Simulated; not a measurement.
System: SnF₄, space group I4/mmm (No. 139).

Starting cell:
```xyz
5
Lattice="-2.0250 2.0250 3.9650 2.0250 -2.0250 3.9650 2.0250 2.0250 -3.9650" Properties=species:S:1:pos:R:3 pbc="T T T"
Sn    0.0000    0.0000    0.0000
F     0.0000    0.0000    1.8794
F     0.0000    0.0000    6.0506
F     0.0000    2.0250    0.0000
F     2.0250    0.0000    0.0000
```

Computed with an electronic-structure code: one atom of a crystal moved over a plane, all else fixed, by plane-wave density functional theory with PAW datasets, free energies less that of the undisturbed cell. Level: r2SCAN, no spin polarisation.

wave cutoff 500 eV; k mesh 8×8×8; occupations Gaussian; smearing width 0.05 eV; k shift (0, 0, 0) (mesh steps); start as given; moved atom 4; direction 1 (0.7071, 0.7071, 0) (Cartesian unit vector); direction 2 (0, 0, 1) (Cartesian unit vector).

Describe the result: the map of the energy change over displacement d2 and displacement d1. The grid: displacement d2 −0.2, −0.1, 0, 0.1, 0.2 Å; displacement d1 −0.2, −0.1, 0, 0.1, 0.2 Å.

At the origin the energy is lower than all eight neighbouring grid points, so a minimum lies at or close to the given structure. The energy change is least, 0.0000 eV/cell, at displacement d2 of 0 Å and displacement d1 of 0 Å, and largest, 0.2700 eV/cell, at displacement d2 of −0.2 Å and displacement d1 of −0.2 Å (and at equivalent points). Near the origin the softest direction lies along displacement d2; the curvature across the valley is 4.1 times that along it.

Energy change (eV/cell); rows displacement d1 (Å), columns displacement d2 (Å):
```
        -0.2    -0.1       0     0.1     0.2
-0.2  0.2700  0.2351  0.2240  0.2351  0.2700
-0.1  0.1081  0.0679  0.0549  0.0679  0.1081
   0  0.0554  0.0135  0.0000  0.0135  0.0554
 0.1  0.1081  0.0679  0.0549  0.0679  0.1081
 0.2  0.2700  0.2351  0.2240  0.2351  0.2700
```

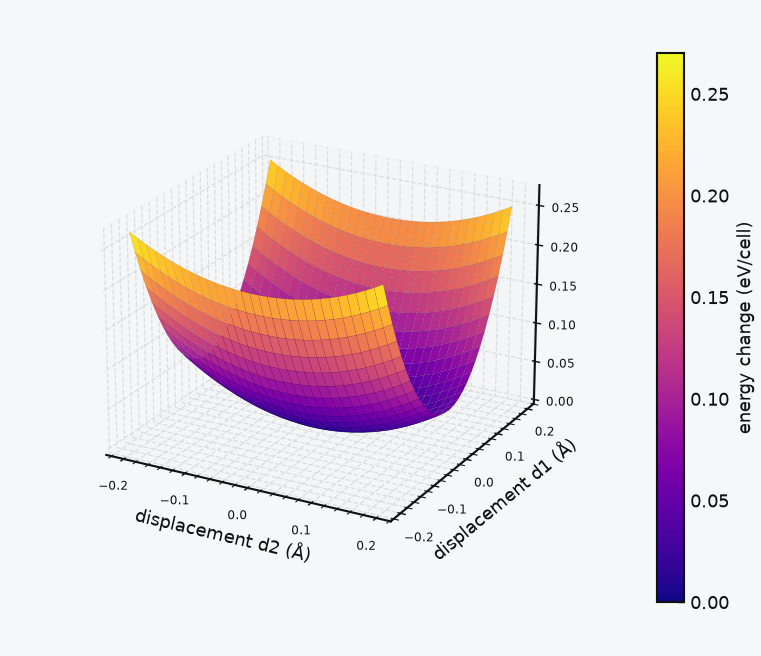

Limits of the calculation: reference crystal is not relaxed.

Time and hardware: 9 of the runs behind this (r2SCAN single point; inputs of 5 atoms) took 22 s to 1.8 min of wall time each (median 39 s), on one thread of Arm Neoverse V1 or virtual AMD Turin (Zen 5). Launch command: `dft run input.yaml --threads 1 --pin off --max-ram 2560MiB --backend cpu --events-out ev --progress --plain --runs-dir out`. The hosts were shared, and the program was a development build.
